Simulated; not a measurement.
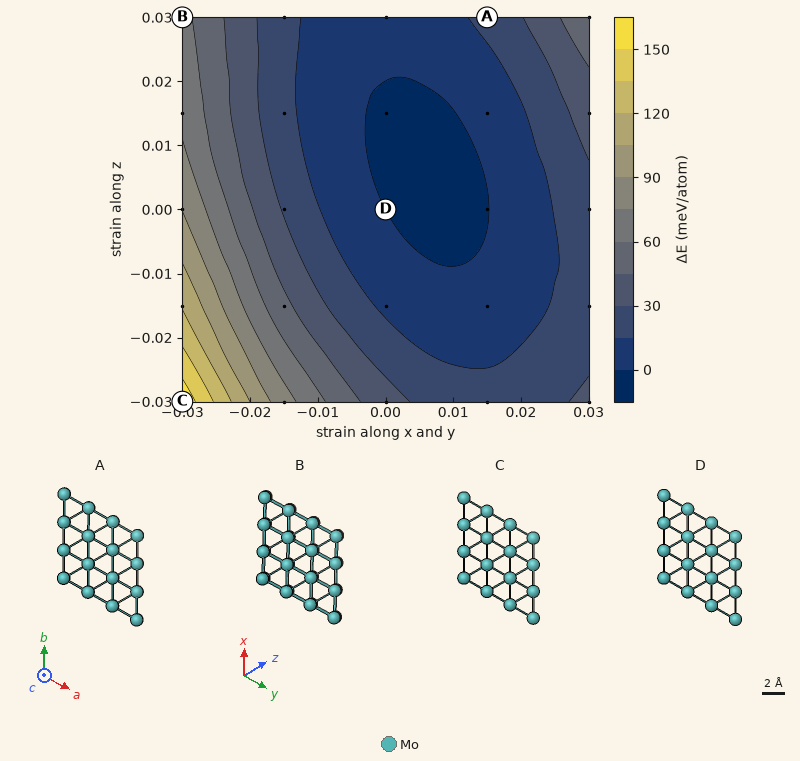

A scan of a crystal of Mo (Im-3m): the cell is strained equally along x and y and separately along z, with the atoms kept at their fractional coordinates. x, y and z are the Cartesian axes of the input. The map is interpolated between the computed points (dots). The lettered frames are marked on it. A ball-and-stick model of the cell of the calculation, repeated 3 × 3 × 2 with one cell outlined, seen along the c axis.

Theory: DFT PBE, scalar-relativistic, plane waves, PAW. Settings: plane-wave cutoff 420 eV; k-point mesh 22 × 22 × 22; occupations gaussian; smearing width 0.15 eV; no spin polarisation. Energies (free energies at the smearing named) are counted from the cell as listed in its source, which wasn't relaxed.

### Where is the lowest point of the map, and what else does it tell?

In pairs of (strain along x and y; strain along z): the lowest computed point lies at (0.000, 0.015) (−1.9 meV/atom), the highest at (−0.030, −0.030) (160.5 meV/atom). The valley is tilted: raising the in-plane strain is made harder by raising the strain along z. Over the ranges scanned the energy rises more along the first axis, the in-plane strain. The pressure runs from −15.7 GPa at (0.030, 0.030) to 35.4 GPa at (−0.030, −0.030). The frames lie at A (0.015, 0.030): 19.0 meV/atom, B (−0.030, 0.030): 64.3 meV/atom, C (−0.030, −0.030): 160.5 meV/atom, D (0.000, 0.000): 0.0 meV/atom.

Time and hardware: 25 of the runs behind this (PBE single point) took 1.7 to 14 s of wall time each (median 10 s), on one thread of AMD EPYC 9R45 (Zen 5) or Arm Neoverse V1. Launch command: `dft run input.yaml --threads 1 --pin off --max-ram 2560MiB --backend cpu --events-out ev --progress --plain --runs-dir out`. The hosts were shared, and the program was a development build.
